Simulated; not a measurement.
# Li2Se: geometry relaxation

The run: geometry relaxation of Li2Se (Fm-3m, 3 atoms in the cell). Method and program: DFT PBEsol, scalar-relativistic, plane waves, PAW, no spin polarisation.

The structure derives from an entry of the Crystallography Open Database. Figures and captions count atoms from 1; the log counts them from 0 in places.

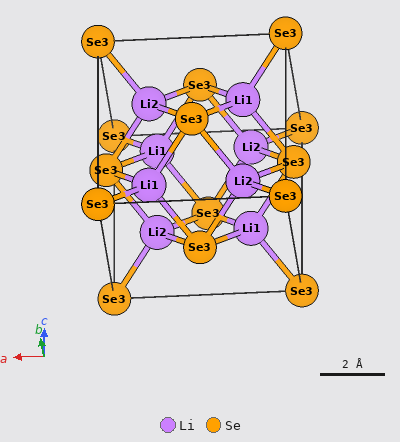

Fig. 1: The input geometry (ball-and-stick view of the cell 4 times as large as that of the calculation, set on its symmetry axes, seen at an oblique angle; atoms are numbered from 1 in the order of the input). Near neighbours in the crystal (not all of them lie inside the picture): Li has 4 Se at 2.57 Å; Se has 8 Li at 2.57 Å.

**The input**
```yaml
crystal:
  lattice:
    - [0.0, 2.972376625, 2.972376625]
    - [2.972376625, 0.0, 2.972376625]
    - [2.972376625, 2.972376625, 0.0]
  atoms:
    - { symbol: Li, position: [0.25, 0.25, 0.25] }
    - { symbol: Li, position: [0.75, 0.75, 0.75] }
    - { symbol: Se, position: [0.0, 0.0, 0.0] }
basis:
  ecutwfc: 420
kpoints:
  mp_grid: { grid: [8, 8, 8] }
hamiltonian:
  xc: pbesol
scf:
  occupations: { method: fixed }
output:
  forces: true
  stress: true
  eigenvalues: true
  write_density: true
  write_potential: true
  elf: true
  volumetric_format: npy
relax:
  adjacent_minimum: "off"
  f_tol: 0.001
  max_steps: 60
  cell: { stress_tol: 0.01 }
```

Machine: 1 thread of AMD EPYC (Zen 3), 192 GiB of memory available, shared host.

Run as:
```bash
dft run input.yaml --threads 1 --pin off --max-ram 2560MiB --backend cpu --events-out ev --progress --plain --runs-dir out
```

**The program's output**
```
Engine: dft, x86_64-unknown-linux-gnu
Pseudopotentials: kind: paw
Pseudopotential: Li, paw, valence charge 3, recommended cutoff 420 eV (normal), Li.paw
Pseudopotential: Se, paw, valence charge 16, recommended cutoff 420 eV (normal), Se.paw
Functional definition: PBEsol
  exchange = pbesol_x
  correlation = pbesol_c
Crystal: 3 atoms, lattice volume = 52.522 Å³
Basis set: ecut = 420 eV, 965 PW (Γ), exchange–correlation on 60×60×60 points (8 copies of the dense FFT grid, shifted against one another)
Bands: 15, of which v1, the nominal top of the filled ones, is band 11 counted from 1 (10 counted from 0)
Symmetry: 48 space group operations
Space group: Fm-3m (ITA 225), of the structure as read, at distance tolerance 3.7e-5 Å
k-points: 29 of 512
Non-local potential: Li, projectors of the file, l = 0: 3, l = 1: 2, l = 2: 1
Non-local potential: Se, projectors of the file, l = 0: 2, l = 1: 2, l = 2: 3, l = 3: 1
PAW form: soft (Blöchl's): semilocal exchange-correlation on the pseudo side does not see the compensation charge
PAW frozen core: Se, regenerated for the run's functional, and the local potential with it (the file was generated under x = pbe(κ = 0.804, μ = 0.2195149727645171), c = pbe(β = 0.06672455060314922))
PAW one-centre angular grid: Li, 110 points (default); XC on 64 Gauss nodes
PAW one-centre angular grid: Se, 590 points (default); XC on 64 Gauss nodes
Initial density: superposition of atomic densities (neutral atoms: chi_scale 0, normalization atom), corrected by the library's trained network
Initial wavefunctions: pseudopotential atomic-orbital guess
Functional: x = pbesol(κ = 0.804, μ = 0.12345679012345678), c = pbesol(β = 0.046)
SCF iter   1: F=—  HF=-5833.977292 eV  |F-HF|=—  |Δ(HF+E_count)|=         —  Δρ=1.91e-3  dr2=1.43e-3  ethr=1.77e-3  ⟨swp⟩=4.0  Hψ=1810  notcnv=0  defer=23
preconditioner: auto → none  [insulator: Δε(μ)=2.802 eV  Ē_g=10.453 eV  n_scr=14 (ndim 8)  ℏωp=14.5 eV  f_vac=0.047  ε∞_Penn≈2.9]
SCF iter   2: F=—  HF=-5833.975505 eV  |F-HF|=—  |Δ(HF+E_count)|=   1.79e-3  Δρ=8.33e-4  dr2=2.56e-4  ethr=6.48e-6  ⟨swp⟩=2.0  Hψ=905  notcnv=0  defer=52
SCF iter   3: F=—  HF=-5833.975352 eV  |F-HF|=—  |Δ(HF+E_count)|=   1.54e-4  Δρ=1.95e-4  dr2=1.82e-5  ethr=1.16e-6  ⟨swp⟩=2.0  Hψ=673  notcnv=0  defer=52
SCF iter   4: F=—  HF=-5833.975347 eV  |F-HF|=—  |Δ(HF+E_count)|=   4.83e-6  Δρ=1.33e-4  dr2=1.82e-5  ethr=8.26e-8  ⟨swp⟩=2.0  Hψ=800  notcnv=0  defer=34
SCF iter   5: F=—  HF=-5833.975338 eV  |F-HF|=—  |Δ(HF+E_count)|=   8.94e-6  Δρ=1.52e-5  dr2=2.65e-7  ethr=8.25e-8  ⟨swp⟩=2.0  Hψ=754  notcnv=0
SCF iter   6: F=-5833.975338 eV  HF=-5833.975338 eV  |F-HF|=2.05e-8  |Δ(HF+E_count)|=   9.52e-8  Δρ=4.48e-6  dr2=1.77e-8  ethr=4.55e-10  ⟨swp⟩=8.9  Hψ=2954  notcnv=0
SCF 1 converged in 6 iterations: F = -5833.975338 eV  dr2 = 1.77e-8
  greatest PAW one-centre occupation: 1.000 electrons in one spin orbital (limit 2), on the Se atom at site 2 (counted from 0), in its partial waves of l = 2
relax step   1: F+E_penalty+E_count = -5833.97533798 eV  Δ(F+E_penalty+E_count) = +0.000e0 eV  max|allowed force component| = 1.658e-17 eV/Å  Δτ_max = 0.0000 Å  P = +0.006 GPa  Ω = 52.522 Å³  (6 SCF iters, dr2 threshold 1.00e-7 eV, accepted)
Initial density: handed on by an earlier stage of this run
Initial wavefunctions: pseudopotential atomic-orbital guess (no wavefunctions were taken with the density)
iter 1 solved again at ethr=2.99e-7 eV; its pass at ethr=3.10e-3 eV (dr2=6.58e-5 eV) is discarded
SCF iter   1: F=—  HF=-5833.975346 eV  |F-HF|=—  |Δ(HF+E_count)|=         —  Δρ=4.87e-6  dr2=2.03e-8  ethr=2.99e-7  ⟨swp⟩=2.0  Hψ=2703  notcnv=0  defer=36
eigensolver tolerance schedule: the retry pair's looser diagonalisation over-reported the residual by 3237.19 of it (diagonalisation noise at 0.45 of the residual, at the tolerance the schedule requests for it); recorded, not acted on — ethr = c·dr2/N_el stays at c = 1.0e-1
preconditioner: auto → none  [insulator: Δε(μ)=2.815 eV  Ē_g=10.461 eV  n_scr=14 (ndim 8)  ℏωp=14.5 eV  f_vac=0.037  ε∞_Penn≈2.9]
SCF iter   2: F=—  HF=-5833.975338 eV  |F-HF|=—  |Δ(HF+E_count)|=   8.35e-6  Δρ=1.38e-6  dr2=9.74e-10  ethr=9.24e-11  ⟨swp⟩=2.0  Hψ=754  notcnv=0  defer=22
SCF iter   3: F=—  HF=-5833.975338 eV  |F-HF|=—  |Δ(HF+E_count)|=  3.02e-10  Δρ=5.83e-7  dr2=6.97e-11  ethr=4.43e-12  ⟨swp⟩=2.7  Hψ=697  notcnv=0  defer=22
SCF iter   4: F=—  HF=-5833.975338 eV  |F-HF|=—  |Δ(HF+E_count)|=  3.46e-11  Δρ=9.28e-8  dr2=2.66e-12  ethr=1.00e-12  ⟨swp⟩=1.0  Hψ=441  notcnv=0  defer=22
SCF iter   5: F=-5833.975338 eV  HF=-5833.975338 eV  |F-HF|=9.09e-13  |Δ(HF+E_count)|=  9.09e-13  Δρ=4.07e-8  dr2=3.80e-13  ethr=1.00e-12  ⟨swp⟩=5.8  Hψ=1996  notcnv=0
SCF 2 converged in 5 iterations: F = -5833.975338 eV  dr2 = 3.80e-13
relax step   2: F+E_penalty+E_count = -5833.97533800 eV  Δ(F+E_penalty+E_count) = -1.156e-8 eV  max|allowed force component| = 1.002e-17 eV/Å  Δτ_max = 0.0000 Å  P = +0.006 GPa  Ω = 52.522 Å³  stress off target by 6.09e-3 GPa  SCF on the basis re-selected at this cell (its energy is not comparable with the rows above)  (5 SCF iters)
```

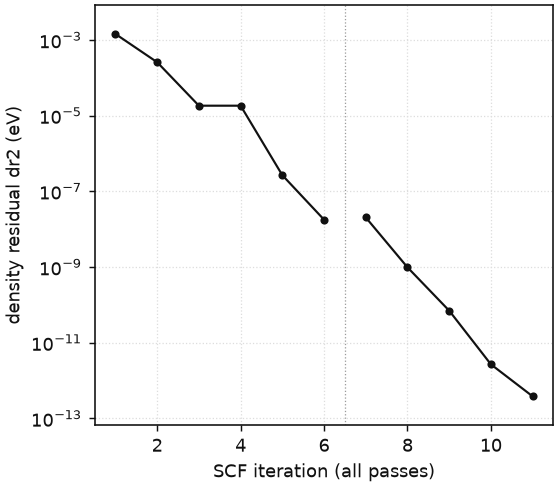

Fig. 2: Convergence of the self-consistent field: density residual dr2 against the SCF iteration. The dotted lines part the SCF passes of the relaxation: geometry steps, rejected trials and re-solves on a re-selected basis. The passes take 6 and 5 iterations.

```
basis re-selected at this cell: Δ(F+E_penalty+E_count) = -1.156e-8 eV, ΔP = -0.000 GPa vs the last step (what re-selecting the basis moved, of the pressure what is left beyond the Pulay correction that the steps carried, after the strain that the cell walked since its last selection, with what the two solves' SCF thresholds leave and, on support functions, any second-order correction that the steps lacked; it is no measure of the basis error at this ecutwfc). This SCF's stress stands 6.09e-3 GPa from its target on what of the cell is left free (relax.cell.stress_tol is 1.00e-2 GPa) and its largest allowed force component is 1.00e-17 eV/Å (relax.f_tol is 1.00e-3 eV/Å): within both
SCF converged after 5 iterations
Free energy (F): -5833.975338 eV
Harris-Foulkes:  -5833.975338 eV  (|F-HF|=9.09e-13)
Internal energy: -5833.975338 eV  (E = F + TS)
E sigma→0 (E₀):  -5833.975338 eV
Fermi energy:    3.570294 eV
--- Per-component energies (eV) ---
  E_band       = -585.119594
  E_kinetic    = 164.616591
  E_local      = -2993.315180  (includes V_loc(G=0)·N_el)
  E_nonlocal   = -659.739658
  E_hartree    = 1417.742340
  E_xc         = -125.984286
  E_vxc        = -127.548294  (∫ρ·V_xc dr)
  E_paw        = -1906.593354  (= ΣΔE_a)
  E_vpaw       = 195.382577  (= ΣTr[D̂ρ^β])
  E_aug_tail   = -0.000333  (compensation charges beyond the density's cutoff)
  E_ewald      = -1731.709909
  E_core_change = 1.008450  (= ΣΔE_core)
  E_smearing   = -0.000000  (= −TS)
  E_closure    = 0.000000  (closes the sum)
  Σ components = -5833.975338   (vs F -5833.975338, Δ=0.00e0)
--- Forces (eV/Å), atoms counted from 1 ---
  atom   1  Li    -0.00000000     0.00000000     0.00000000
  atom   2  Li    -0.00000000    -0.00000000     0.00000000
  atom   3  Se     0.00000000     0.00000000    -0.00000000
  max |Σ_I F_I| component: 1.85e-17 eV/Å
--- Stress (GPa, compression-positive) ---
        0.006091      -0.000000       0.000000
       -0.000000       0.006091       0.000000
        0.000000      -0.000000       0.006091
  P = ⅓ Tr σ = 0.0061 GPa (0.061 kbar)
--- Band table (eV; the first three rows and the last of 29) ---
  k-point 0: bands = ["-42.0974", "-42.0974", "-42.0974", "-42.0928", "-42.0928", "-40.4258", "-40.3970", "-7.9253", "3.5703", "3.5703", "3.5703", "6.9320", "9.1589", "9.1589", "9.1589"]
  k-point 1: bands = ["-42.0975", "-42.0974", "-42.0974", "-42.0928", "-42.0928", "-40.4246", "-40.3979", "-7.8740", "2.8817", "3.4727", "3.4727", "7.4358", "9.3954", "9.3954", "9.5490"]
  k-point 2: bands = ["-42.0977", "-42.0973", "-42.0973", "-42.0928", "-42.0928", "-40.4212", "-40.4006", "-7.7434", "1.7260", "3.2644", "3.2644", "8.0969", "9.7091", "9.7091", "10.4789"]
  k-point 28: bands = ["-42.0977", "-42.0977", "-42.0972", "-42.0928", "-42.0927", "-40.4102", "-40.4102", "-7.4142", "1.5881", "1.5881", "1.7076", "8.6398", "9.9485", "11.6834", "11.6834"]
--- Relaxed structure (1 steps of the walk, 1 accepted, 1 SCFs on fresh bases) ---
  F+E_penalty+E_count = -5833.97533800 eV   max|allowed force component| = 1.002e-17 eV/Å   (the final SCF, on the basis selected at the relaxed cell)
  cell:  # Å, volume = 52.5220 Å³
    - [0.0, 2.972376625, 2.972376625]
    - [2.972376625, 0.0, 2.972376625]
    - [2.972376625, 2.972376625, 0.0]
  atoms:
    - { symbol: Li, position: [0.25, 0.25, 0.25] }
    - { symbol: Li, position: [0.7500000000000001, 0.7500000000000001, 0.7500000000000001] }
    - { symbol: Se, position: [0.0, 0.0, 0.0] }
```

**Trajectory as extended XYZ (Å, eV, eV/Å), 2 frames, from step=1 to step=2**
```
3
Lattice="0.0000 2.9724 2.9724 2.9724 0.0000 2.9724 2.9724 2.9724 0.0000" Properties=species:S:1:pos:R:3:forces:R:3 step=1 energy=-5833.97534 pressure_GPa=0.01
Li    1.4862    1.4862    1.4862    0.0000   0.0000   0.0000
Li    4.4586    4.4586    4.4586    0.0000   0.0000   0.0000
Se    0.0000    0.0000    0.0000    0.0000   0.0000   0.0000
3
Lattice="0.0000 2.9724 2.9724 2.9724 0.0000 2.9724 2.9724 2.9724 0.0000" Properties=species:S:1:pos:R:3:forces:R:3 step=2 energy=-5833.97534 pressure_GPa=0.01
Li    1.4862    1.4862    1.4862    0.0000   0.0000   0.0000
Li    4.4586    4.4586    4.4586    0.0000   0.0000   0.0000
Se    0.0000    0.0000    0.0000    0.0000   0.0000   0.0000
```

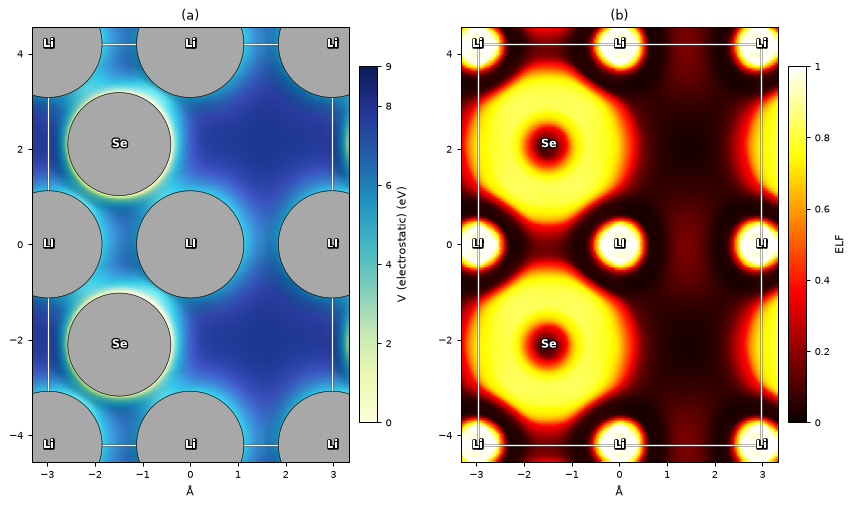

Fig. 3: (a) electrostatic potential energy of an electron; (b) ELF on the (101) plane of the conventional cell. Grey discs, where drawn, cover atomic cores. The section cuts through Li and Se sites. Li–Se (2.57 Å): the ELF is about 0.80 at the midpoint. The strong features right at Li lie inside the PAW spheres (semicore, d or f shells) and say nothing about bonding. Outside the cores the potential energy rises away from the atoms and is highest about 2.6 Å from the nearest atoms; outside the discs it spans about 8 eV, and its zero is arbitrary. The plotted fields are those of the smooth pseudo-waves, so they aren't physical inside the PAW spheres.

**Key numbers**

| quantity | value |
| --- | --- |
| outcome | converged |
| space group (tolerance 0.01 Å) | Fm-3m (225) |
| electrons treated | 22 |
| free energy | −5833.9753 eV |
| Fermi energy | 3.570 eV |
| gap on the k-point mesh | 2.82 eV |
| pressure | 0.01 GPa |
| final volume | 52.52 Å³ |
| largest force (length of the vector) at the end | under 0.001 eV/Å |
| final cell | a = 4.204 Å, b = 4.204 Å, c = 4.204 Å, α = 60.00°, β = 60.00°, γ = 60.00° |
| wall time | 3.2 s |
| peak memory | 0.39 GiB |
